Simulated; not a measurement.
# Two runs on CdTe

System: CdTe (F-43m, 2 atoms in the cell).
Method of run A: DFT LDA, scalar-relativistic, plane waves, PAW, no spin polarisation.

The structure derives from an entry of the Crystallography Open Database. Text and figures count atoms from 1; the logs count them from 0 in places.

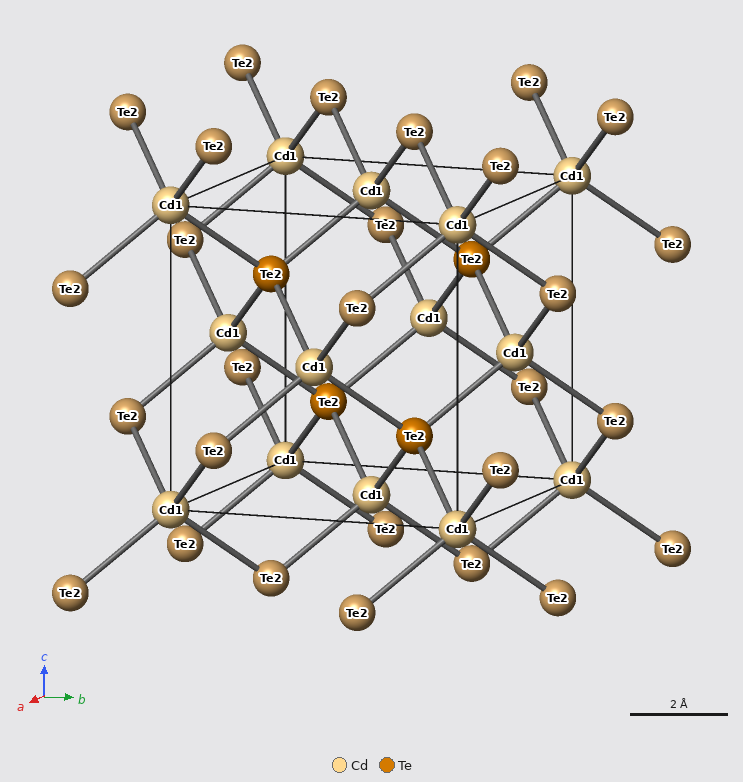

The starting structure (ball-and-stick view of the cell 4 times as large as that of the calculation, set on its symmetry axes, seen slightly off an axis; neighbours outside the cell are drawn fainter; atoms are numbered from 1 in the order of the input). Near neighbours in the crystal (not all of them lie inside the picture): Cd has 4 Te at 2.78 Å; Te has 4 Cd at 2.78 Å.

**Input, run A**
```yaml
crystal:
  lattice:
    - [0.0, 3.205, 3.205]
    - [3.205, 0.0, 3.205]
    - [3.205, 3.205, 0.0]
  atoms:
    - { symbol: Cd, position: [0.0, 0.0, 0.0] }
    - { symbol: Te, position: [0.75, 0.75, 0.75] }
basis:
  ecutwfc: 420
kpoints:
  mp_grid: { grid: [8, 8, 8] }
hamiltonian:
  xc: lda
scf:
  occupations: { method: fixed }
output:
  forces: true
  stress: true
  eigenvalues: true
relax:
  adjacent_minimum: "off"
  f_tol: 0.001
  max_steps: 60
  cell: { stress_tol: 0.01 }
```

Command:
```bash
dft run input.yaml --threads 1 --pin off --max-ram 3072MiB --backend cpu --events-out ev --progress --plain --runs-dir out
```

Hardware: 1 thread of AMD EPYC (Zen 3), 189 GiB of memory available, shared host.

**Output, shortened to warnings, some set-up lines, iterations and results (run A)**
```
Basis set: ecut = 420 eV, 1243 PW (Γ)
Symmetry: 24 space group operations
k-points: 29 of 512 (time reversal used)
Initial density: superposition of atomic densities (neutral atoms: chi_scale 0, normalization atom), corrected by the library's trained network
[...]
SCF iter   1: F=—  HF=-14945.818265 eV  |F-HF|=—  |Δ(HF+E_count)|=         —  Δρ=6.59e-3  dr2=2.14e-2  ethr=1.77e-3  ⟨swp⟩=4.8  Hψ=2468  notcnv=0  defer=52
SCF iter   2: F=—  HF=-14945.811000 eV  |F-HF|=—  |Δ(HF+E_count)|=   7.26e-3  Δρ=2.13e-3  dr2=1.29e-3  ethr=5.94e-5  ⟨swp⟩=3.2  Hψ=1463  notcnv=0  defer=55
SCF iter   3: F=—  HF=-14945.810907 eV  |F-HF|=—  |Δ(HF+E_count)|=   9.32e-5  Δρ=1.03e-3  dr2=3.08e-4  ethr=3.59e-6  ⟨swp⟩=2.0  Hψ=933  notcnv=0  defer=53
SCF iter   4: F=—  HF=-14945.810911 eV  |F-HF|=—  |Δ(HF+E_count)|=   3.87e-6  Δρ=3.13e-4  dr2=6.46e-5  ethr=8.55e-7  ⟨swp⟩=2.0  Hψ=906  notcnv=0  defer=53
SCF iter   5: F=—  HF=-14945.810887 eV  |F-HF|=—  |Δ(HF+E_count)|=   2.39e-5  Δρ=2.22e-5  dr2=2.81e-7  ethr=1.79e-7  ⟨swp⟩=2.0  Hψ=877  notcnv=0  defer=24
[... 17 lines ...]
SCF iter   3: F=—  HF=-14945.810893 eV  |F-HF|=—  |Δ(HF+E_count)|=  7.28e-12  Δρ=1.60e-7  dr2=5.68e-12  ethr=8.26e-14 (applied; sched 1.00e-12)  ⟨swp⟩=2.0  Hψ=1044  notcnv=0  …
SCF iter   4: F=—  HF=-14945.810893 eV  |F-HF|=—  |Δ(HF+E_count)|=  7.28e-12  Δρ=6.34e-8  dr2=1.68e-12  ethr=1.58e-14 (applied; sched 1.00e-12)  ⟨swp⟩=2.0  Hψ=870  notcnv=0  …
SCF iter   5: F=-14945.810893 eV  HF=-14945.810893 eV  |F-HF|=5.46e-12  |Δ(HF+E_count)|=  1.82e-12  Δρ=1.49e-8  dr2=4.85e-14  ethr=1.00e-12  ⟨swp⟩=8.4  Hψ=3211  notcnv=0
SCF 4 converged in 5 iterations: F = -14945.810893 eV  dr2 = 4.85e-14
relax step   4: F+E_penalty+E_count = -14945.81089340 eV  Δ(F+E_penalty+E_count) = +4.173e-6 eV  max|allowed force component| = 7.806e-18 eV/Å  Δτ_max = 0.0000 Å  P = +0.000 …
basis re-selected at this cell: Δ(F+E_penalty+E_count) = +4.173e-6 eV, ΔP = +0.000 GPa vs the last step (what re-selecting the basis moved, of the pressure what is left beyond the Pulay correction that the steps carried, after the strain that the cell walked since its last selection, with what the …
SCF converged after 5 iterations
Free energy (F): -14945.810893 eV
Harris-Foulkes:  -14945.810893 eV  (|F-HF|=5.46e-12)
Internal energy: -14945.810893 eV  (E = F + TS)
E sigma→0 (E₀):  -14945.810893 eV
Fermi energy:    7.626336 eV
--- Per-component energies (eV) ---
  E_band       = -785.889677
  E_kinetic    = 687.582615
  E_local      = -5357.605311  (includes V_loc(G=0)·N_el)
  E_nonlocal   = -263.919304
  E_hartree    = 2699.469466
  E_xc         = -299.555762
  E_vxc        = -326.536448  (∫ρ·V_xc dr)
  E_paw        = -8457.667374  (= ΣΔE_a)
  E_vpaw       = -924.349927  (= ΣTr[D̂ρ^β])
  E_aug_tail   = -0.000222  (compensation charges beyond the density's cutoff)
  E_ewald      = -3955.560231
  E_core_change = 1.445230  (= ΣΔE_core)
  E_smearing   = -0.000000  (= −TS)
  E_closure    = -0.000000  (closes the sum)
  Σ components = -14945.810893   (vs F -14945.810893, Δ=0.00e0)
--- Forces (eV/Å), atoms counted from 1 ---
  atom   1  Cd    -0.00000000    -0.00000000     0.00000000
  atom   2  Te     0.00000000    -0.00000000    -0.00000000
  max |Σ_I F_I| component: 1.79e-17 eV/Å
--- Stress (GPa, compression-positive) ---
        0.000061      -0.000000      -0.000000
       -0.000000       0.000061       0.000000
       -0.000000       0.000000       0.000061
  P = ⅓ Tr σ = 0.0001 GPa (0.001 kbar)
--- Relaxed structure (3 steps of the walk, 3 accepted, 1 SCFs on fresh bases) ---
  F+E_penalty+E_count = -14945.81089340 eV   max|allowed force component| = 7.806e-18 eV/Å   (the final SCF, on the basis selected at the relaxed cell)
  cell:  # Å, volume = 65.8030 Å³
    - [-9.458284336062438e-34, 3.2043397016966946, 3.2043397016966946]
    - [3.2043397016966946, 5.117664285539508e-33, 3.2043397016966946]
    - [3.2043397016966946, 3.2043397016966946, 6.165400159803663e-33]
  atoms:
    - { symbol: Cd, position: [1.063492906758292e-33, -1.1098133747395242e-33, -1.1335995610001572e-33] }
    - { symbol: Te, position: [0.75, 0.75, 0.75] }
```

For run B the input was changed thus:
```diff
-  occupations: { method: fixed }
+  occupations: { method: gaussian, width: 0.02 }
+  write_density: true
+  write_potential: true
+  elf: true
+  volumetric_format: npy
-  f_tol: 0.001
-  max_steps: 60
-  cell: { stress_tol: 0.01 }
+  f_tol: 0.005
+  max_steps: 80
+  cell: { stress_tol: 0.05 }
```

Predict how the results change.

The total energy is unchanged. The volume per atom goes from 32.90 to 32.92 Å³. The SCF takes 10 iterations over all geometry steps against 19. On the same kind of shared host run B took about 0.58 times as long.

**Output, shortened to warnings, some set-up lines, iterations and results (run B)**
```
Basis set: ecut = 420 eV, 1243 PW (Γ)
Symmetry: 24 space group operations
k-points: 29 of 512 (time reversal used)
Initial density: superposition of atomic densities (neutral atoms: chi_scale 0, normalization atom), corrected by the library's trained network
[...]
SCF iter   1: F=—  HF=-14945.818265 eV  |F-HF|=—  |Δ(HF+E_count)|=         —  Δρ=6.59e-3  dr2=2.14e-2  ethr=1.77e-3  ⟨swp⟩=6.3  Hψ=3048  notcnv=0
SCF iter   2: F=—  HF=-14945.810996 eV  |F-HF|=—  |Δ(HF+E_count)|=   7.27e-3  Δρ=2.13e-3  dr2=1.29e-3  ethr=5.94e-5  ⟨swp⟩=3.8  Hψ=1565  notcnv=0
SCF iter   3: F=—  HF=-14945.810907 eV  |F-HF|=—  |Δ(HF+E_count)|=   8.91e-5  Δρ=1.03e-3  dr2=3.07e-4  ethr=3.59e-6  ⟨swp⟩=2.0  Hψ=811  notcnv=0
SCF iter   4: F=—  HF=-14945.810912 eV  |F-HF|=—  |Δ(HF+E_count)|=   4.72e-6  Δρ=3.07e-4  dr2=6.13e-5  ethr=8.53e-7  ⟨swp⟩=2.0  Hψ=869  notcnv=0
SCF iter   5: F=—  HF=-14945.810887 eV  |F-HF|=—  |Δ(HF+E_count)|=   2.51e-5  Δρ=2.22e-5  dr2=2.96e-7  ethr=1.70e-7  ⟨swp⟩=2.0  Hψ=882  notcnv=0
SCF iter   6: F=-14945.810887 eV  HF=-14945.810887 eV  |F-HF|=3.14e-8  |Δ(HF+E_count)|=   8.69e-8  Δρ=9.44e-6  dr2=3.66e-8  ethr=2.78e-10  ⟨swp⟩=10.8  Hψ=4722  notcnv=0
SCF 1 converged in 6 iterations: F = -14945.810887 eV  dr2 = 3.66e-8
relax step   1: F+E_penalty+E_count = -14945.81088685 eV  Δ(F+E_penalty+E_count) = +0.000e0 eV  max|allowed force component| = 8.442e-17 eV/Å  Δτ_max = 0.0000 Å  P = -0.029 …
SCF iter   1: F=—  HF=-14945.810886 eV  |F-HF|=—  |Δ(HF+E_count)|=         —  Δρ=9.29e-6  dr2=3.60e-8  ethr=8.38e-8  ⟨swp⟩=4.0  Hψ=4780  notcnv=0
SCF iter   2: F=—  HF=-14945.810887 eV  |F-HF|=—  |Δ(HF+E_count)|=   4.16e-7  Δρ=2.49e-6  dr2=4.68e-9  ethr=9.99e-11  ⟨swp⟩=3.0  Hψ=1281  notcnv=0
SCF iter   3: F=—  HF=-14945.810887 eV  |F-HF|=—  |Δ(HF+E_count)|=   1.49e-9  Δρ=1.14e-6  dr2=6.08e-10  ethr=1.30e-11  ⟨swp⟩=2.0  Hψ=879  notcnv=0
SCF iter   4: F=-14945.810887 eV  HF=-14945.810887 eV  |F-HF|=7.28e-12  |Δ(HF+E_count)|=  1.96e-10  Δρ=1.62e-7  dr2=9.75e-12  ethr=1.00e-12  ⟨swp⟩=5.4  Hψ=3664  notcnv=0
SCF 2 converged in 4 iterations: F = -14945.810887 eV  dr2 = 9.75e-12
relax step   2: F+E_penalty+E_count = -14945.81088686 eV  Δ(F+E_penalty+E_count) = -1.470e-8 eV  max|allowed force component| = 1.018e-16 eV/Å  Δτ_max = 0.0000 Å  P = -0.028 …
basis re-selected at this cell: Δ(F+E_penalty+E_count) = -1.470e-8 eV, ΔP = +0.000 GPa vs the last step (what re-selecting the basis moved, of the pressure what is left beyond the Pulay correction that the steps carried, after the strain that the cell walked since its last selection, with what the …
SCF converged after 4 iterations
Free energy (F): -14945.810887 eV
Harris-Foulkes:  -14945.810887 eV  (|F-HF|=7.28e-12)
Internal energy: -14945.810887 eV  (E = F + TS)
E sigma→0 (E₀):  -14945.810887 eV
Fermi energy:    7.923200 eV
--- Per-component energies (eV) ---
  E_band       = -786.151309
  E_kinetic    = 687.568350
  E_local      = -5358.966089  (includes V_loc(G=0)·N_el)
  E_nonlocal   = -263.918793
  E_hartree    = 2700.022010
  E_xc         = -299.546990
  E_vxc        = -326.524989  (∫ρ·V_xc dr)
  E_paw        = -8457.669079  (= ΣΔE_a)
  E_vpaw       = -924.353619  (= ΣTr[D̂ρ^β])
  E_aug_tail   = -0.000224  (compensation charges beyond the density's cutoff)
  E_ewald      = -3954.745301
  E_core_change = 1.445230  (= ΣΔE_core)
  E_smearing   = -0.000000  (= −TS)
  E_closure    = 0.000000  (closes the sum)
  Σ components = -14945.810887   (vs F -14945.810887, Δ=0.00e0)
--- Forces (eV/Å), atoms counted from 1 ---
  atom   1  Cd    -0.00000000     0.00000000     0.00000000
  atom   2  Te     0.00000000    -0.00000000    -0.00000000
  max |Σ_I F_I| component: 1.67e-16 eV/Å
--- Stress (GPa, compression-positive) ---
       -0.028436       0.000000      -0.000000
        0.000000      -0.028436       0.000000
       -0.000000       0.000000      -0.028436
  P = ⅓ Tr σ = -0.0284 GPa (-0.284 kbar)
--- Relaxed structure (1 steps of the walk, 1 accepted, 1 SCFs on fresh bases) ---
  F+E_penalty+E_count = -14945.81088686 eV   max|allowed force component| = 1.018e-16 eV/Å   (the final SCF, on the basis selected at the relaxed cell)
  cell:  # Å, volume = 65.8437 Å³
    - [0.0, 3.205, 3.205]
    - [3.205, 0.0, 3.205]
    - [3.205, 3.205, 0.0]
  atoms:
    - { symbol: Cd, position: [0.0, 0.0, 0.0] }
    - { symbol: Te, position: [0.75, 0.75, 0.75] }
```

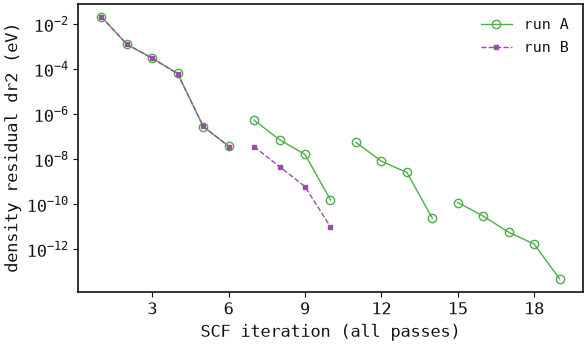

Convergence of the two runs: density residual dr2 against the SCF iteration. A break in a curve parts two SCF passes. Run A takes 19 iterations in all, and run B takes 10.

**The two runs side by side**

```csv
quantity,run A,run B
outcome,converged,converged
free energy per atom (eV),−7472.9054,−7472.9054
gap on the mesh (eV),0.61,0.61
pressure (GPa),0.00,−0.03
volume per atom (Å³),32.90,32.92
largest force (eV/Å),0.000,0.000
SCF iterations,19,10
irreducible k-points,29,29
wall time (shared host),33 s,19 s
```
